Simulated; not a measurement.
**Single-point calculation of TaN (part 2 of 2)**

Continued. System: TaN (Fm-3m, 32 atoms in the cell). Method: DFT PBE, scalar-relativistic, plane waves, PAW, no spin polarisation; cutoff 420 eV, 4×4×4 k-mesh, Gaussian smearing of 0.1 eV. The structure derives from an entry of the Crystallography Open Database. It belongs to a series of runs on one base structure; here: the perfect crystal in a cell of 32 atoms.

**Output, continued**
```
  k-point 2: bands = ["-48.0857", "-48.0423", "-48.0423", "-48.0423", "-48.0423", "-48.0355", "-48.0355", "-48.0355", "-48.0355", "-48.0288", "-48.0288", "-48.0288", "-48.0288", "-48.0207", "-48.0180", "-48.0180", "-15.0184", "-15.0184", "-15.0121", "-14.9757", "-14.9757", "-14.9757", "-14.9757", "-14.9298", "-14.9298", "-14.9298", "-14.9298", "-14.8820", "-14.8820", "-14.8820", "-14.8820", "-14.7203", "-14.7203", "-14.7203", "-14.7203", "-14.6289", "-14.6289", "-14.6159", "-14.6159", "-14.6022",
      "-14.6022", "-14.6003", "-14.6003", "-14.6003", "-14.6003", "-14.5869", "-14.5869", "-14.5869", "-14.5869", "-14.4621", "-14.4621", "-14.4621", "-14.4621", "-14.4210", "-14.4210", "-14.4210", "-14.4210", "-14.4091", "-14.4091", "-14.4091", "-14.4091", "-14.3728", "-14.3517", "-14.3517", "2.7808", "3.9324", "3.9716", "3.9716", "4.6173", "4.6173", "4.6173", "4.6173", "4.9043", "4.9043", "4.9043", "4.9043", "4.9596", "4.9596", "4.9596", "4.9596",
      "12.2050", "12.2050", "12.2050", "12.2050", "12.4959", "12.4959", "12.4959", "12.4959", "12.6712", "12.6712", "12.6712", "12.6712", "14.2070", "14.2070", "14.2070", "14.2070", "14.3698", "14.3698", "14.3698", "14.3698", "14.4528", "14.4528", "14.4528", "14.4528", "14.4780", "14.6860", "14.6860", "14.6860", "14.6860", "14.6955", "14.6955", "14.6955", "14.6955", "14.7470", "14.7470", "15.0627", "15.0627", "15.0627", "15.0627", "15.5914",
      "15.5914", "16.1192", "16.2776", "16.2776", "16.7260", "16.7451", "16.7451", "17.3494", "17.3494", "17.4401", "17.4401", "19.1471", "19.7917", "19.7917", "20.5475", "20.5475", "20.5475", "20.5475", "21.5412", "21.6023", "21.6023", "21.6023", "21.6023", "21.8715", "21.8715", "21.8715", "21.8715", "22.0088", "22.0088", "22.0088", "22.0088", "22.1095", "22.2950", "22.2950", "22.2950", "22.2950", "22.4062", "22.4062", "22.4062", "22.4062",
      "23.1732", "23.1732", "23.1732", "23.1732", "23.1785", "23.1785", "23.1785", "23.1785", "23.2587", "23.2587", "23.2587", "23.2587", "23.3297", "23.3997", "23.8971", "23.8971"]
  k-point 5: bands = ["-48.0666", "-48.0519", "-48.0519", "-48.0519", "-48.0519", "-48.0398", "-48.0354", "-48.0354", "-48.0354", "-48.0354", "-48.0193", "-48.0193", "-48.0193", "-48.0193", "-48.0179", "-48.0179", "-15.1319", "-15.1319", "-15.1319", "-15.1319", "-14.9065", "-14.9065", "-14.8572", "-14.8572", "-14.8572", "-14.8572", "-14.8474", "-14.8133", "-14.8133", "-14.8133", "-14.8133", "-14.7526", "-14.7526", "-14.7526", "-14.7526", "-14.7452", "-14.7452", "-14.6328", "-14.6328", "-14.5972",
      "-14.5972", "-14.5972", "-14.5972", "-14.5839", "-14.5295", "-14.5295", "-14.4913", "-14.4913", "-14.4913", "-14.4913", "-14.4576", "-14.4576", "-14.4576", "-14.4576", "-14.4440", "-14.4440", "-14.4440", "-14.4440", "-14.4257", "-14.4257", "-14.4201", "-14.4201", "-14.4201", "-14.4201", "3.5282", "3.9929", "3.9929", "3.9929", "3.9929", "4.0537", "4.4251", "4.4251", "4.5986", "4.5986", "4.5986", "4.5986", "5.4615", "5.4615", "5.4615", "5.4615",
      "11.3340", "11.3340", "11.3340", "11.3340", "13.2960", "13.2960", "13.2960", "13.2960", "13.3483", "13.6547", "13.6547", "13.6547", "13.6547", "13.9578", "13.9578", "13.9578", "13.9578", "14.0370", "14.0370", "14.0370", "14.0370", "14.0422", "14.3641", "14.3641", "14.6384", "14.6384", "14.6560", "14.6560", "14.6560", "14.6560", "14.7172", "14.7172", "14.7172", "14.7172", "14.8036", "14.8036", "16.0404", "16.0404", "16.0404", "16.0404",
      "16.0445", "16.0445", "16.0445", "16.0445", "16.5525", "16.5525", "16.6655", "16.6655", "16.8139", "18.0179", "18.0744", "18.0744", "18.0744", "18.0744", "19.8350", "19.8350", "21.2546", "21.2546", "21.2546", "21.2546", "21.2799", "21.2799", "21.2799", "21.2799", "21.8871", "21.8871", "22.0207", "22.5739", "22.5739", "22.6187", "22.6187", "22.6187", "22.6187", "22.7529", "22.7529", "22.7529", "22.7529", "22.7820", "22.9113", "22.9113",
      "22.9113", "22.9113", "23.0296", "23.0296", "23.0296", "23.0296", "23.1025", "23.1759", "23.1759", "23.1759", "23.1759", "23.2963", "23.2963", "23.2963", "23.2963", "23.9434"]
```

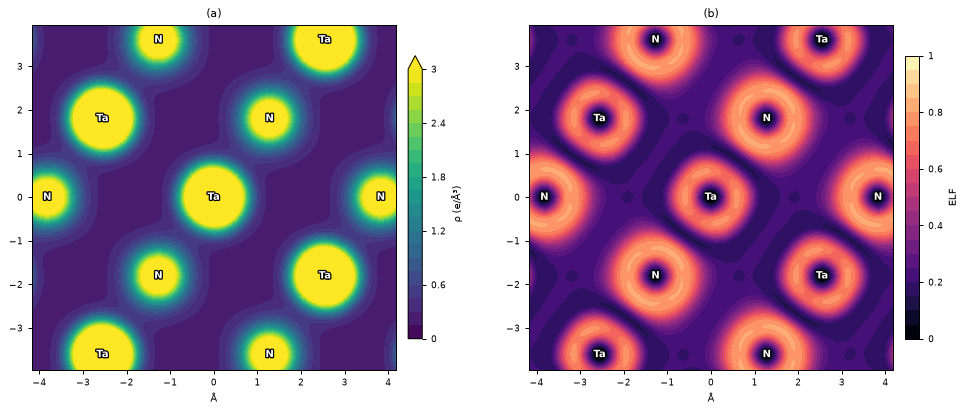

**Figure 1.** (a) valence pseudo-density; (b) electron localisation function on the (010) plane of the calculation cell. The section cuts through Ta and N sites. Ta–N (2.21 Å): ρ is about 0.53 e/Å³ halfway; the ELF is about 0.15 at the midpoint (a polar contact without a shared pair, in a metal). Ta–Ta (3.12 Å): ρ is about 0.23 e/Å³ halfway; the ELF is about 0.20 at the midpoint; no localised pair between them. Away from the nuclei the density in this plane falls to 0.16 e/Å³ at its lowest. The strong features right at Ta lie inside the PAW spheres (semicore, d or f shells) and say nothing about bonding. In a PAW calculation such maps are meaningful between the atoms, not at the nuclei.

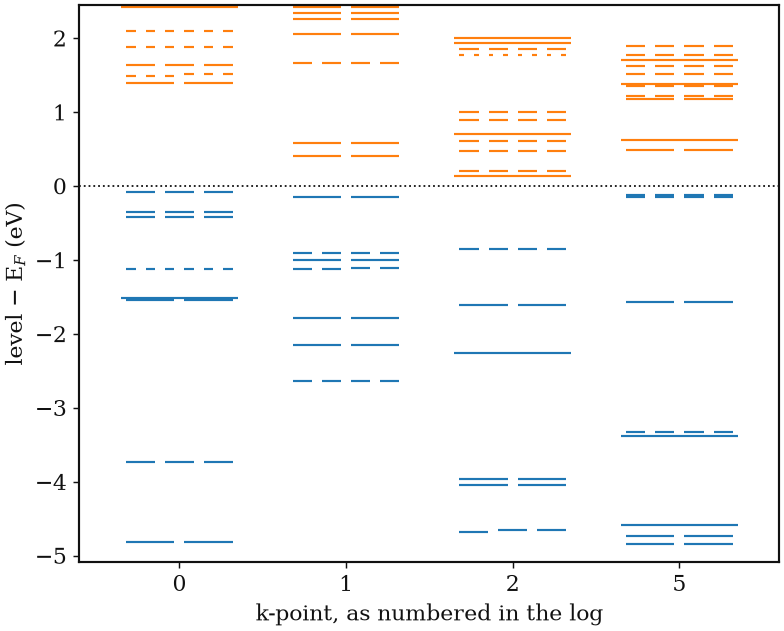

**Figure 2.** Kohn–Sham levels near the Fermi level (dotted) at the few k-points that the log prints; levels within 0.02 eV of each other stand side by side. The system is metallic on the full mesh.

The run was set up as follows.

**The input**
```yaml
crystal:
  lattice:
    - [-4.4172695543, -4.4172695543, 4.4172695543]
    - [4.4172695543, -4.4172695543, -4.4172695543]
    - [4.4172695543, 4.4172695543, 4.4172695543]
  atoms:
    - { symbol: Ta, position: [0.25, 0.75, 0.5] }
    - { symbol: Ta, position: [0.0, 0.75, 0.75] }
    - { symbol: Ta, position: [0.5, 0.5, 0.5] }
    - { symbol: Ta, position: [0.25, 0.5, 0.75] }
    - { symbol: Ta, position: [0.0, 0.5, 0.0] }
    - { symbol: Ta, position: [0.75, 0.75, 0.0] }
    - { symbol: Ta, position: [0.5, 0.75, 0.25] }
    - { symbol: Ta, position: [0.0, 0.0, 0.5] }
    - { symbol: Ta, position: [0.75, 0.25, 0.5] }
    - { symbol: Ta, position: [0.5, 0.25, 0.75] }
    - { symbol: Ta, position: [0.25, 0.25, 0.0] }
    - { symbol: Ta, position: [0.0, 0.25, 0.25] }
    - { symbol: Ta, position: [0.75, 0.5, 0.25] }
    - { symbol: Ta, position: [0.75, 0.0, 0.75] }
    - { symbol: Ta, position: [0.5, 0.0, 0.0] }
    - { symbol: Ta, position: [0.25, 0.0, 0.25] }
    - { symbol: "N", position: [0.25, 0.0, 0.75] }
    - { symbol: "N", position: [0.0, 0.0, 0.0] }
    - { symbol: "N", position: [0.5, 0.75, 0.75] }
    - { symbol: "N", position: [0.25, 0.75, 0.0] }
    - { symbol: "N", position: [0.0, 0.75, 0.25] }
    - { symbol: "N", position: [0.75, 0.0, 0.25] }
    - { symbol: "N", position: [0.5, 0.0, 0.5] }
    - { symbol: "N", position: [0.0, 0.25, 0.75] }
    - { symbol: "N", position: [0.75, 0.5, 0.75] }
    - { symbol: "N", position: [0.5, 0.5, 0.0] }
    - { symbol: "N", position: [0.25, 0.5, 0.25] }
    - { symbol: "N", position: [0.0, 0.5, 0.5] }
    - { symbol: "N", position: [0.75, 0.75, 0.5] }
    - { symbol: "N", position: [0.75, 0.25, 0.0] }
    - { symbol: "N", position: [0.5, 0.25, 0.25] }
    - { symbol: "N", position: [0.25, 0.25, 0.5] }
basis:
  ecutwfc: 420
  xc_grid: 2
kpoints:
  mp_grid: { grid: [4, 4, 4], shift: [0.5, 0.5, 0.5] }
hamiltonian:
  xc: pbe
scf:
  occupations: { method: gaussian, width: 0.1 }
output:
  forces: true
  stress: true
  eigenvalues: true
  write_density: true
  write_potential: true
  elf: true
  volumetric_format: npy
```

Launch command:
```bash
dft run input.yaml --threads 4 --pin off --max-ram 10240MiB --backend cpu --events-out ev --progress --plain --runs-dir out
```

**Results in brief**

| quantity | value |
| --- | --- |
| outcome | converged |
| space group (tolerance 0.01 Å) | Fm-3m (225) |
| electrons treated | 288 |
| free energy | −165086.6102 eV |
| Fermi energy | 21.400 eV |
| gap on the k-point mesh | none (metallic) |
| pressure | 0.00 GPa |
| largest force (length of the vector) | under 0.001 eV/Å |
| hardware | 4 threads of Oxide Virtual Turin-like (Zen 5), 32 GiB of memory available, shared host |
| wall time | 8.4 s (CPU time 30 s) |
| peak memory | 1.5 GiB |

**Notes**

Spin–orbit coupling is left out, which matters for Ta.
